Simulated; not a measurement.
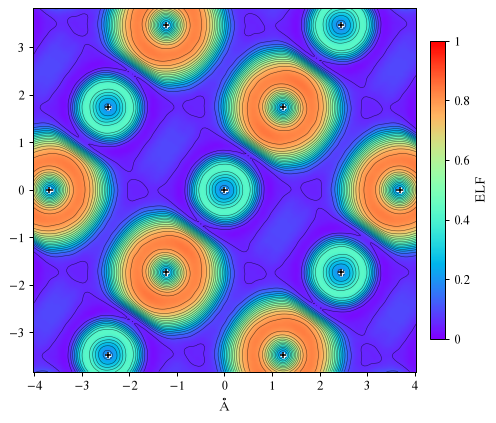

The ELF on a plane through atoms (crosses mark nuclei in the plane).

Theory: DFT PBE, scalar-relativistic, plane waves, PAW.

Candidates:
A. Mg₁₅SnO₁₆ (cell charge +1, with a compensating background) (cell with a defect), a = 7.37 Å, b = 7.37 Å, c = 7.37 Å, α = 109.47°, β = 109.47°, γ = 109.47°. Spin-polarised.
B. Mg₁₅O₁₆ (cell with a defect), a = 7.37 Å, b = 7.37 Å, c = 7.37 Å, α = 109.47°, β = 109.47°, γ = 109.47°. 
C. Al₃Ga₄SiN₈ (cell charge +1, with a compensating background) (cell with a defect), a = 6.32 Å, b = 6.32 Å, c = 6.32 Å, α = 90.22°, β = 119.87°, γ = 119.87°. 

Which system is this?

Answer. Candidate B: Mg₁₅O₁₆ on the (010) plane of the calculation cell, which holds Mg and O.

Cost: 3 timed runs behind this (PBE relaxation; inputs of 16 to 32 atoms) took 9.5 to 34 s of wall time each, on 4 threads of Arm Neoverse V1. The hosts were shared with other jobs. The program was a development build.
